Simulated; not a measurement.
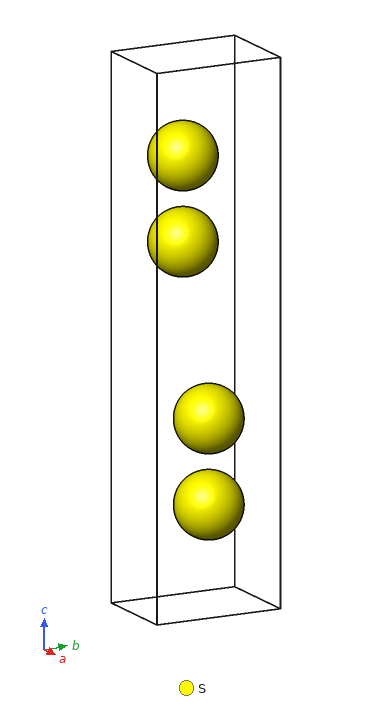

This spheres-only model is shown slightly off an axis. One conventional unit cell is framed, with atoms on its boundary repeated.

S, space group P6_3/mmc (No. 194), a = 3.23 Å, b = 3.23 Å, c = 10.27 Å, α = 90.00°, β = 90.00°, γ = 120.00°.

Results below were computed with DFT PBE, scalar-relativistic, plane waves, PAW; the settings were plane waves up to 420 eV, k-grid 15×15×4, Gaussian smearing of 0.1 eV, no spin polarisation.

Is the electronic structure metallic or gapped?

Answer. No gap: in this calculation bands cross the Fermi level.

State the hydrostatic pressure.

Answer. The computed pressure is 33.9 GPa (compressed: it would expand). The stress isn't hydrostatic: its largest component is 106.7 GPa in size.

The structure comes from a structure listed in the Materials Project, with elements exchanged, so it need not be a known form of the compound. The cell was then strained or its atoms displaced on purpose. It was run through an electronic-structure code as a DFT input.

At this level of theory the cell isn't at rest (compressed, at 34 GPa and forces up to 19.2 eV/Å), so its distances can differ from those at equilibrium, the more so the softer the solid.

Cost: the PBE single point behind this (4 atoms in its input) needed 18 s of wall time on one thread (processor not recorded). Command: `dft run input.yaml --threads 1 --pin off --max-ram 1331MiB --backend cpu --events-out ev --progress --plain --runs-dir out`. The program was a development build.
